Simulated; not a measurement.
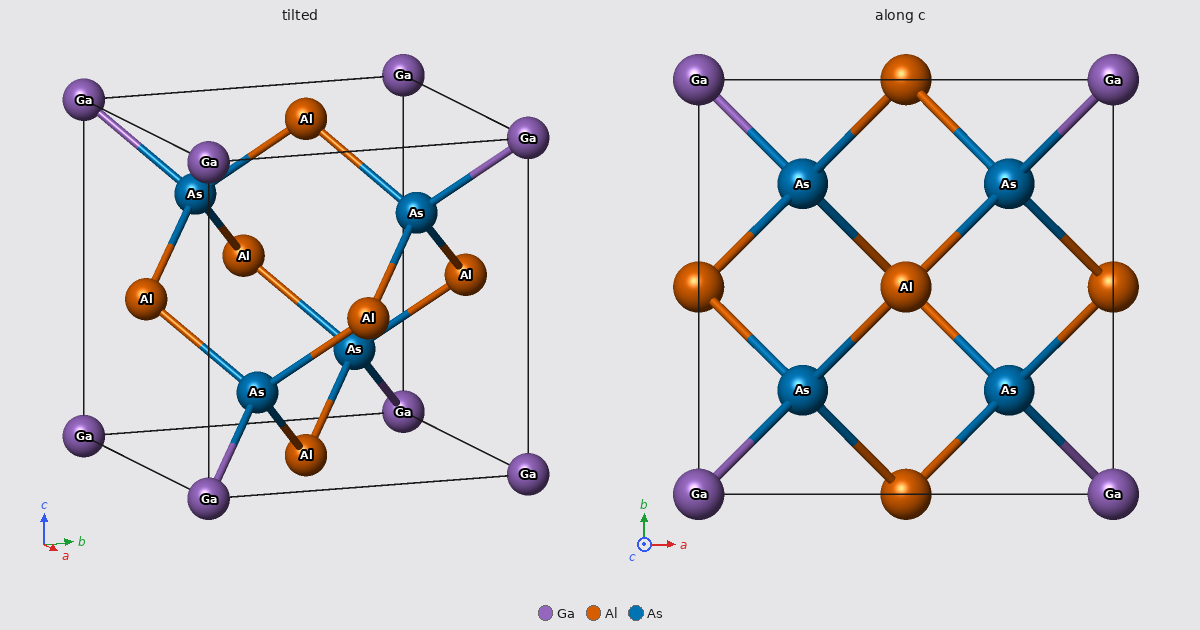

The figure gives a ball-and-stick picture of the atoms, viewed slightly off an axis and along the c axis. The wireframe shows the conventional unit cell.

Al3GaAs4, space group P-43m (No. 215), a = 5.73 Å, b = 5.73 Å, c = 5.73 Å, α = 90.00°, β = 90.00°, γ = 90.00°.

Setup: DFT PBE, scalar-relativistic, plane waves, PAW; a plane-wave cutoff of 420 eV, k-points about 0.18 Å⁻¹ apart, Gaussian smearing of 0.01 eV, no spin polarisation.

What is the band gap, if any?

Answer. A semiconductor at this level, with a gap of 1.03 eV on the k-mesh (the true edges may lie between mesh points, so the gap can be somewhat smaller).

Provenance: a structure listed in the Materials Project, with elements exchanged, so it need not be a known form of the compound. A relaxation with DFT PBE, scalar-relativistic, plane waves, PAW gave the geometry drawn.

The PBE cell relaxation behind this (8 atoms in its input) took 60 s of wall time on one thread of Intel Xeon Platinum 8259CL (Skylake/Cascade Lake), with a peak memory of 0.58 GiB. The host was shared, and the program was a development build.
